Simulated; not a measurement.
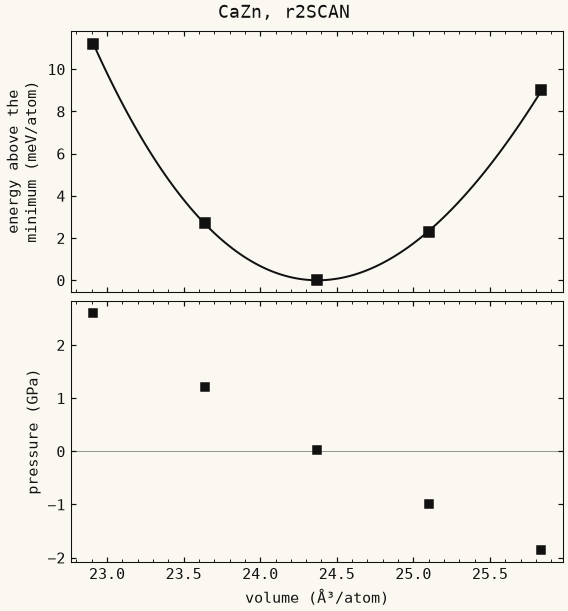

Figure. Energy above the minimum and pressure against volume for CaZn, space group Pm-3m (No. 221).

A third-order Birch–Murnaghan fit gives V0 = 24.37 Å³/atom, B0 = 36.5 GPa and B′ = 4.4. The energy above the minimum is 11.2 meV/atom at volume 22.909 Å³/atom and 9.0 meV/atom at 25.834 Å³/atom; the lowest computed point is at volume 24.371 Å³/atom (0.0 meV/atom), and no other minimum shows. The pressure falls from 2.60 GPa at volume 22.909 Å³/atom to −1.86 GPa at 25.834 Å³/atom, and changes sign near 24.39 Å³/atom. The solid is metallic at every point.

How it was computed, with an electronic-structure code: third-order Birch-Murnaghan fit to density functional energies at scaled volumes of the given relaxed cell, shape and atoms relaxed at each volume (as far as symmetry leaves them free); energies count from the fitted minimum; plane waves with PAW datasets, Γ-centred k mesh. Level: r2SCAN, no spin polarisation.

wave cutoff 500 eV; k mesh 12×12×12; occupations Gaussian; smearing width 0.1 eV.

The given structure:
```
Ca Zn
1.0
     3.65289    0.00000    0.00000
     0.00000    3.65289    0.00000
     0.00000    0.00000    3.65289
Ca Zn
1 1
Direct
  0.00000 0.00000 0.00000
  0.50000 0.50000 0.50000
```

Wall-clock times with 2 atoms in the input, where recorded: r2SCAN single point (4 runs), 8.6 to 9.8 s each; r2SCAN cell relaxation, 28 s. They ran on one thread (processor not recorded). The times give a sense of scale, and aren't a controlled comparison. The program was a development build.
